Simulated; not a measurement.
Take the following structure.

```yaml
crystal:
  lattice:
    - [2.95643, 0.00000, 0.00000]
    - [0.00000, 10.61241, 0.00000]
    - [0.00000, 0.00000, 3.63534]
  atoms:
    - { symbol: Al, position: [0.00000, 0.66763, 0.25000] }
    - { symbol: Al, position: [0.50000, 0.83237, 0.75000] }
    - { symbol: O, position: [0.50000, 0.79521, 0.25000] }
    - { symbol: O, position: [0.00000, 0.70479, 0.75000] }
    - { symbol: O, position: [0.50000, 0.55906, 0.25000] }
    - { symbol: O, position: [0.00000, 0.94094, 0.75000] }
    - { symbol: Al, position: [0.50000, 0.16763, 0.25000] }
    - { symbol: Al, position: [0.00000, 0.33237, 0.75000] }
    - { symbol: O, position: [0.00000, 0.29521, 0.25000] }
    - { symbol: O, position: [0.50000, 0.20479, 0.75000] }
    - { symbol: O, position: [0.00000, 0.05906, 0.25000] }
    - { symbol: O, position: [0.50000, 0.44094, 0.75000] }
```

Question: Before looking at a picture, describe the arrangement of atoms.

Answer: The stoichiometry is AlO₂. Space group Cmcm (No. 63), lattice base-centred orthorhombic. Counting shared atoms by their share gives 4 Al, 8 O, or 12 atoms. Each Al atom is coordinated by six O at 1.86 to 2.00 Å. O takes two kinds of site: 4c with four Al at 1.86 to 2.00 Å; 4c with two Al in a bent arrangement at 1.87 Å. The contacts within bonding distance build AlO2 layers parallel to (010).

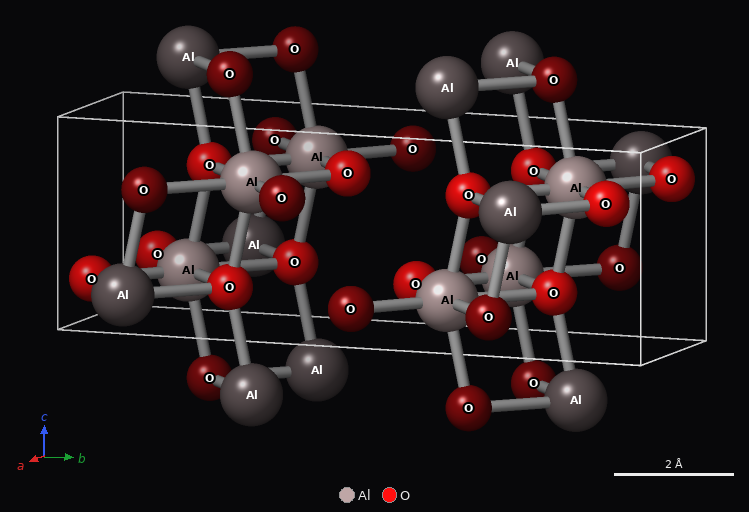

Crystal structure, ball-and-stick style, seen slightly off an axis. The conventional unit cell is drawn as a box. Bonded atoms from the next cells complete the picture, in fainter colours. Colours: aluminium light grey, oxygen red.

Starting structure: a structure listed in the Materials Project. Earlier steps of the study may have refined or changed the cell and positions. An electronic-structure calculation with the program was run on it.

Time and hardware: the PBE+D3(BJ) single point behind this (6 atoms in its input) needed 47 s of wall time on 2 threads of Intel Xeon Platinum 8259CL (Skylake/Cascade Lake), with a peak memory of 0.75 GiB. Command: `dft run input.yaml --threads 2 --pin off --max-ram 5120MiB --backend cpu --events-out ev --progress --plain --runs-dir out`. The host was shared with other jobs. The program was a development build.
